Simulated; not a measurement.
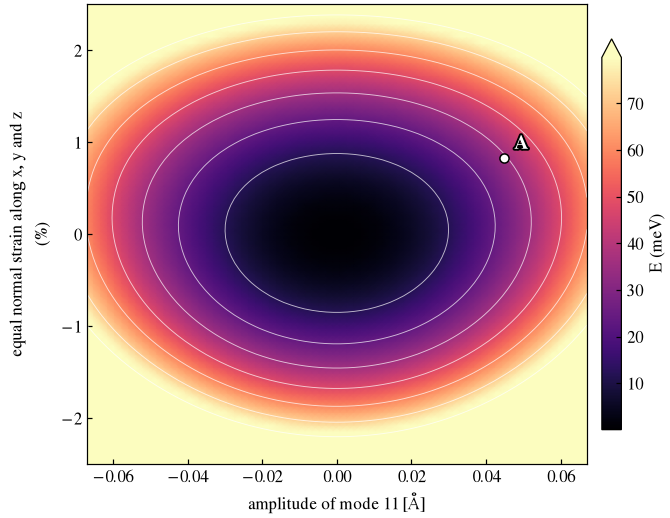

ZnSe (P4/nmm, No. 129; 4 atoms in the cell). The energy is mapped over a normal mode and a strain (zone-centre modes of the 4-atom cell of this scan) (x along [1 0 0], y along [0 1 0], z along [0 0 1] of the conventional cell). Coordinates scanned: (1) amplitude of mode 11 (195 cm⁻¹), largest displacement in the unstrained cell; (2) equal normal strain along x, y and z. Nothing is relaxed (the pattern is fixed in fractional coordinates). Grid: 7 × 7 points; 28 points were computed and 21 follow by symmetry. Points are written as (first, second). Energies are in meV per cell, from the lowest grid point. Computed with DFT PBEsol, scalar-relativistic, plane waves, PAW. Settings: cutoff 520 eV, k-mesh 8×8×6 in the order of the run's cell vectors, gaussian smearing 0.05 eV, no spin polarisation.

In the figure: a smooth colour map with a few white contour lines, one colour for all values above the top of the scale, the point A. Between grid points the surface is interpolated.

### Is A at rest? If not, where is it pushed?

A, at (0.045 Å, 0.83 %), is not a stationary point. The computed force is 1100 meV for each Å towards smaller values of the first coordinate and 22 meV for each 1 % towards smaller values of the second coordinate.

PAW datasets: the set soft_1.

The run behind this (4 atoms in its input) took 16 min of wall time on 2 threads of Arm Neoverse N1. Command: `dft run input.yaml --threads 2 --pin off --max-ram 4096MiB --backend cpu --events-out ev --progress --plain --runs-dir out`. The host was shared, and the program was a development build.
